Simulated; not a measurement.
Mg₂Si

```cif
data_structure
_symmetry_space_group_name_H-M 'P 1'
_symmetry_Int_Tables_number 1
_cell_length_a 6.3649
_cell_length_b 6.3649
_cell_length_c 6.3649
_cell_angle_alpha 90.000
_cell_angle_beta 90.000
_cell_angle_gamma 90.000
_cell_volume 257.85
loop_
_atom_site_label
_atom_site_type_symbol
_atom_site_fract_x
_atom_site_fract_y
_atom_site_fract_z
_atom_site_occupancy
Mg1 Mg 0.25000 0.25000 0.25000 1
Mg2 Mg 0.75000 0.75000 0.25000 1
Mg3 Mg 0.75000 0.25000 0.75000 1
Mg4 Mg 0.25000 0.75000 0.75000 1
Mg5 Mg 0.75000 0.25000 0.25000 1
Mg6 Mg 0.25000 0.75000 0.25000 1
Mg7 Mg 0.25000 0.25000 0.75000 1
Mg8 Mg 0.75000 0.75000 0.75000 1
Si1 Si 0.00000 0.00000 0.00000 1
Si2 Si 0.50000 0.50000 0.00000 1
Si3 Si 0.50000 0.00000 0.50000 1
Si4 Si 0.00000 0.50000 0.50000 1
```

Space group Fm-3m; a structure from a database of computed crystals, not necessarily the ambient phase.

Computed with DFT PBE, scalar-relativistic, plane waves, PAW.

Core electrons are frozen (PAW), and the valence fields are smoothed inside the atomic spheres.

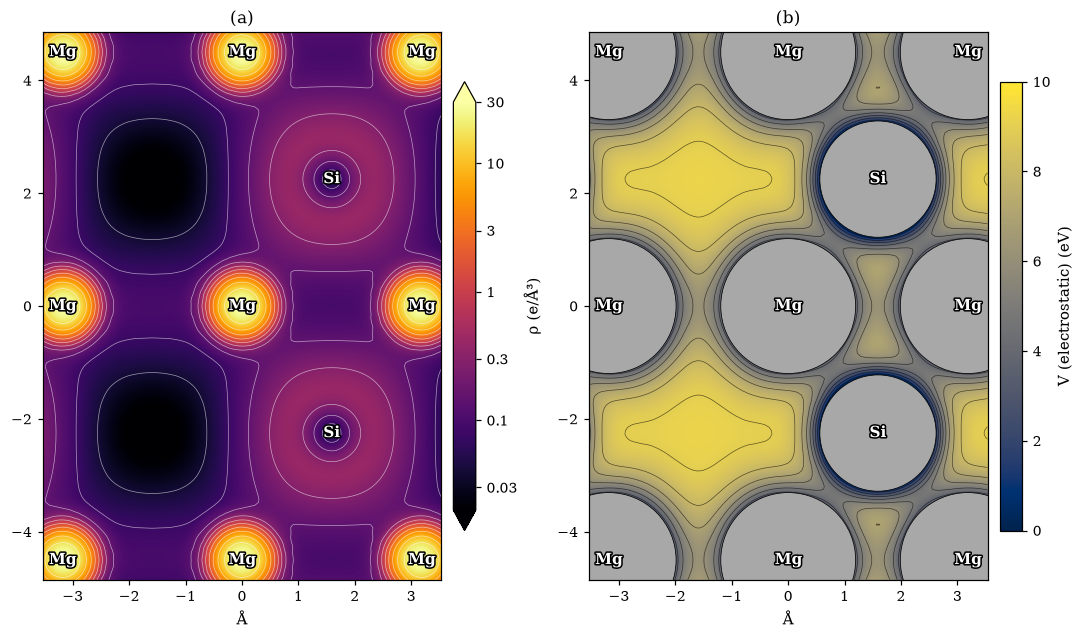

Figure 1. (a) valence electron density; (b) electrostatic potential energy of an electron on the (101) plane of the conventional cell. Grey discs cover the atomic cores in the potential map.

Interpret the plot.

The plane passes through Mg and Si nuclei. Mg–Si (2.76 Å): the density is about 0.23 e/Å³ at the midpoint. Between the atoms the lowest density in this plane is 0.02 e/Å³. Outside the cores the potential energy rises away from the atoms and is highest about 2.7 Å from the nearest atoms; its zero is arbitrary.

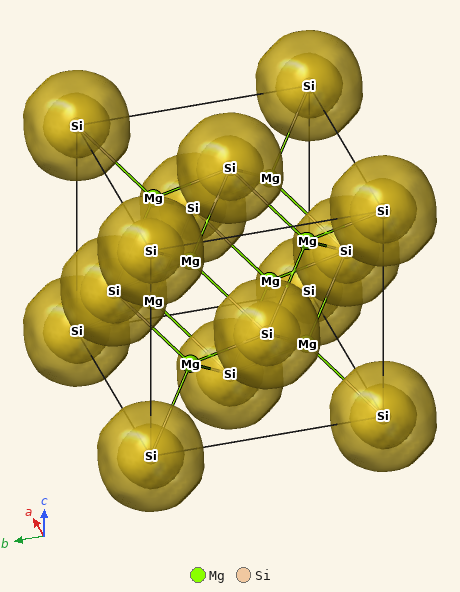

Figure 2. Isosurface of the electron localisation function at 0.75 (yellow), seen at an oblique angle. Only the valence region is drawn (cores and ρ < 0.01 e/Å³ removed). Sticks mark near contacts.

What do the ELF domains correspond to?

The ELF exceeds this value in four regions wrapped around Si (the valence shell of each), counted in one cell of 12 atoms. Any copies at cell faces, edges or corners count once.


Mg–Si (2.76 Å): the ELF peaks at about 0.85 in the valence shell of Si, 1.1 Å from its nucleus, and is about 0.80 at the midpoint.

The PBE cell relaxation behind this (3 atoms in its input) took 11 s (wall time) on one thread of Arm Neoverse V1, with a peak memory of 0.35 GiB. The command was `dft run input.yaml --threads 1 --pin off --max-ram 2560MiB --backend cpu --events-out ev --progress --plain --runs-dir out`. The host was shared, and the program was a development build.
